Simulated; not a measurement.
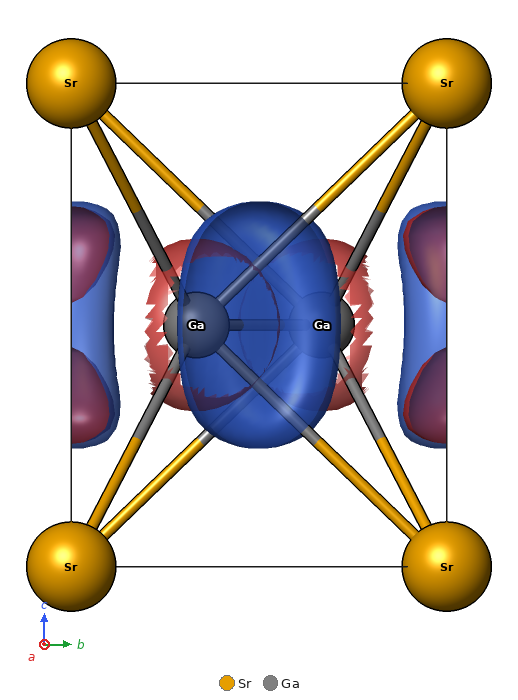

Figure. SrGa$_{2}$. Bonding charge density, ρ(crystal) − Σ ρ(neutral atoms): blue surfaces at +0.02 and red ones at −0.02 e/Å³, in the conventional cell seen along the a axis (the regions close to the nuclei are left out). Cores are masked to 1.0 Å (Sr) and 0.8 Å (Ga).

Space group P6/mmm; the calculation finds a residual pressure of about −3 GPa at this fixed cell. The cell comes from a database of computed structures, not from a measurement.

These are results of DFT LDA, scalar-relativistic, plane waves, PAW, not measurements.

In a PAW calculation such maps are meaningful between the atoms, not at the nuclei.

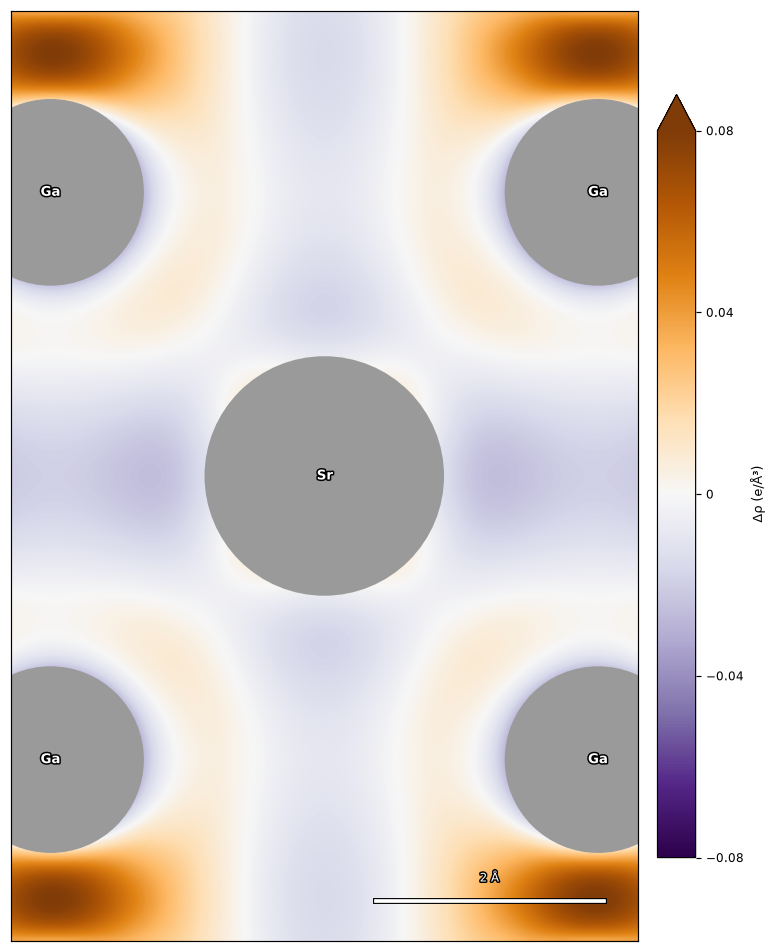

Also shown: a map on the (110) plane of the conventional cell, with grey discs over the atomic cores.

> Describe the bonding charge.

Ga–Ga (2.49 Å): Δρ is +0.08 e/Å³ at the midpoint.
Ga–Sr (3.46 Å): Δρ is about zero at the midpoint.
Over the whole cell, outside the masked cores, the largest gain, 0.08 e/Å³, lies 1.2 Å from a gallium nucleus, and the largest loss, 0.03 e/Å³, lies 1.5 Å from a strontium nucleus.
In all about 0.17 e an atom is rearranged against the free atoms.
Bader charges: Sr +1.26 and Ga −0.63 e. Among metals such charges hang on how the charge between the atoms is shared out.

Cost: the run behind this (3 atoms in its input) needed 21 s (wall time) on one thread of Arm Neoverse V1, with a peak memory of 0.36 GiB. Launch command: `dft run input.yaml --threads 1 --pin off --max-ram 2560MiB --backend cpu --events-out ev --progress --plain --runs-dir out`. The host was shared with other jobs. The program was a development build.
